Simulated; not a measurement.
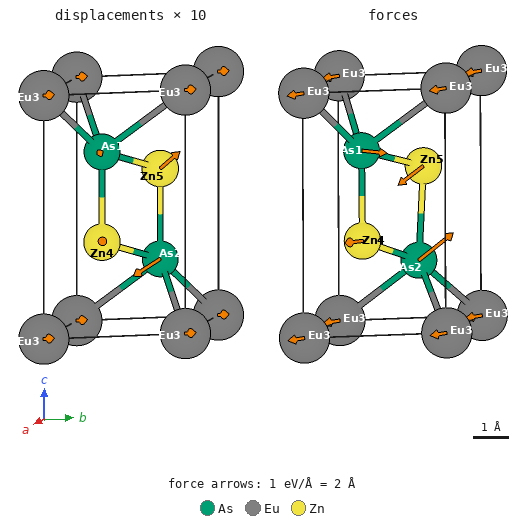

Left: crystalline EuZn₂As₂ (built on the EuZn2As2-type type), with orange arrows for the displacements applied to it (without the part that the change of the cell carries along). Right: the displaced structure with the computed forces. Besides, the cell is strained by +1.6 % along [1 −2 1], +0.3 % roughly along [0 1 1], −2.2 % roughly along [1 1 0] (volume −0.3 %). The picture is a ball-and-stick view of the cell of the calculation, seen slightly off an axis.

Theory: DFT PBE, scalar-relativistic, plane waves, PAW. Set-up: plane-wave cutoff 420 eV; k-point mesh 8 × 8 × 4; occupations gaussian; smearing width 0.05 eV; collinear spin.

> Where do the forces point?

Atoms are displaced by up to 0.11 Å (root mean square over those that move 0.07 Å) relative to the cell: As2 0.11 Å along [2 −3 −1], Eu3 0.05 Å roughly along [1 1 0], Zn5 0.08 Å along [−1 2 1]. No relaxation follows. The energy rises by 19.5 meV per atom. The pressure goes from 0.0 to 0.5 GPa. The principal stresses (compression positive) are 2.5 GPa along [1 1 0], 0.5 GPa along [1 −1 −1], −1.4 GPa along [1 −1 1]. The largest force is 0.73 eV/Å, on As2, along [−1 2 1]. The forces mostly point back along the displacements (cosine −0.91). The absolute magnetisation stays at 7.12 μB per cell. It is metallic before and after. Among the bonded contacts that change: As–Eu 3.078 → 2.952 to 3.178 Å, As–Zn 2.614 → 2.617 to 2.723 Å, As–Zn 2.557 → 2.455 to 2.641 Å. The space group (tolerance 0.01 Å) goes from P-3m1 (No. 164) to P1 (No. 1).

Limits of the set-up: 4f states are treated without a Hubbard U.

Wall-clock times with 5 atoms in the input: PBE cell relaxation, 39 s; PBE single point, 70 s. They ran on 4 threads of Arm Neoverse V2. Launch command: `dft run input.yaml --threads 4 --pin off --max-ram 7168MiB --backend cpu --events-out ev --progress --plain --runs-dir out`. This isn't a like-for-like benchmark. The hosts were shared, so the times are rough. The program was a development build.
